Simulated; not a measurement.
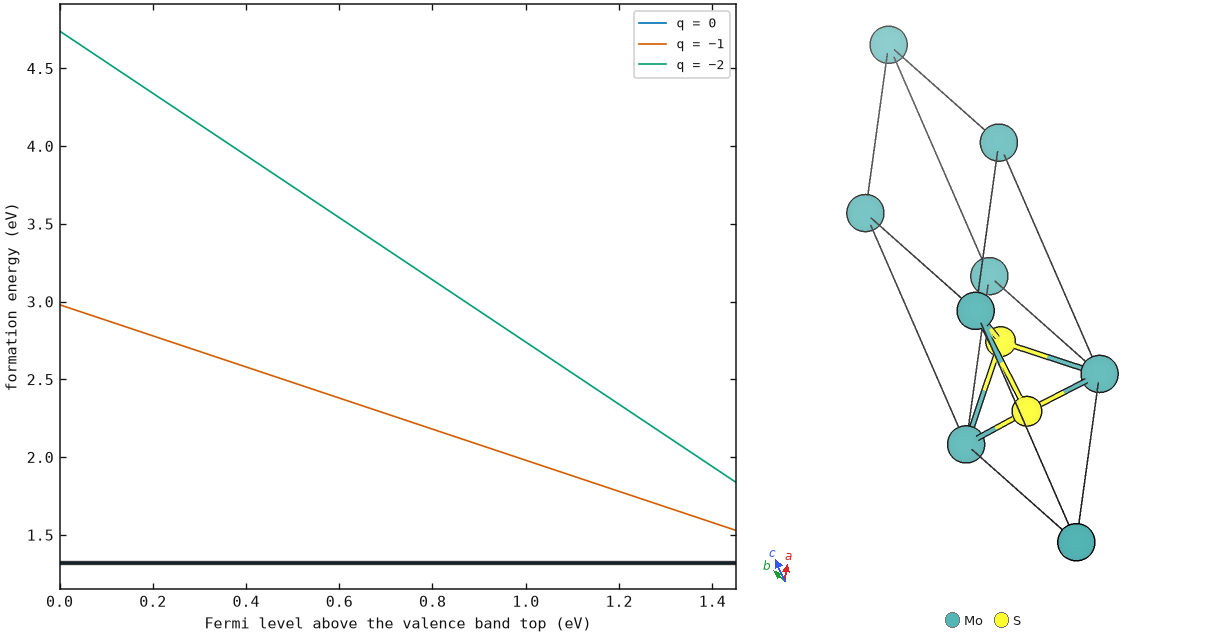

How it was computed, with an electronic-structure code: charge states of a point defect in a periodic supercell, each relaxed, energies over the elements' standard states with the Fermi level at the host's valence band top, point-charge and potential alignment terms added, no band filling term, levels over that top; plane waves with PAW datasets; energies extrapolated to zero smearing. Level: PBE, allowed.

```tsv
setting	value
host atoms in supercell	39
wave cutoff	420 eV
k mesh	2×2×2
occupations	Gaussian
smearing width	0.01 eV
k shift	(0.5, 0.5, 0.5) (mesh steps)
start displacement	0.06 Å
defect kind	interstitial
added element	S
defect place	(0.5, 0.5312, 0.5312) (fraction of the host cell vector)
host gap	1.452 eV
static dielectric xx yy zz	(12.87, 12.87, 3.27)
```

Cell as given: a = 7.662 Å, b = 7.662 Å, c = 7.662 Å, α = 23.99°, β = 23.99°, γ = 23.99°; 3 atoms.

Figure. Formation energy of each charge state against the Fermi level for interstitial (added S) in MoS₂. The thick line follows the lowest charge state; the axis spans the host's computed gap. The cell is drawn beside the plot.

Of the charges run, 0 is the lowest at every Fermi level in the gap, so no transition level between them lies inside it. Of the charges run, the lowest is 0 at the valence band top, 0 at mid-gap and 0 at the conduction band bottom, 1.45 eV higher. With the Fermi level at mid-gap the formation energy is 1.3 eV against the elements' standard states.

Note: a crossing between the sampled k points may be missed; charged cell in a neutralising background; coarse k mesh; random start near the defect, other minima possible; small supercell.

Wall times: PBE single point (39 atoms), 65 s on 4 threads of AMD EPYC (Zen 3); PBE relaxation (3 runs, 40 atoms), 3.2 to 5.8 min each on 4 threads of AMD EPYC 7R43 (Zen 3). Launch command: `dft run input.yaml --threads 4 --pin off --max-ram 10240MiB --backend cpu --events-out ev --progress --plain --runs-dir out`. Each time covers all that its run computed. The machines were shared with other jobs. The program was a development build.
